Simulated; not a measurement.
System: Mo.

```
CELL_PARAMETERS angstrom
-0.19260 0.01028 2.56909
1.43714 -2.19478 -0.11412
1.47529 2.21681 -0.09481
ATOMIC_POSITIONS crystal
Mo 0.50000 0.00000 0.00000
```

Space group P-1; a cell that goes back to a database of computed crystals (as listed there, or changed since), not necessarily the ambient phase; computed pressure about 2 GPa in this cell; computed without spin polarisation.

These are results of an electronic-structure code, DFT r2SCAN, scalar-relativistic, plane waves, PAW, not measurements.

What will maps of the valence pseudo-density and electron localisation function show?

Answer. Mo–Mo (2.63 Å): the density is about 0.46 e/Å³ at the midpoint; the ELF is about 0.30 at the midpoint.

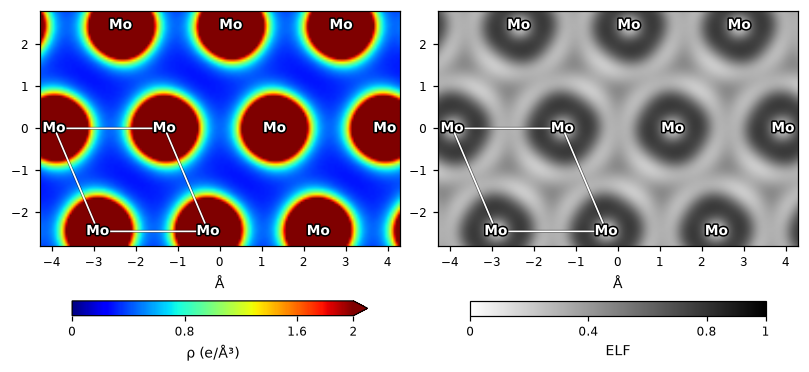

Computed valence pseudo-density and electron localisation function on the (100) plane of the conventional cell, in this order. 

The density is the valence pseudo-density of a PAW calculation; it isn't the true density close to the nuclei.

Cost: the r2SCAN single point behind this took 20 s of wall time on one thread of Intel Xeon Platinum 8488C (Sapphire Rapids), with a peak memory of 0.55 GiB. The host was shared, so the time is rough. The program was a development build.
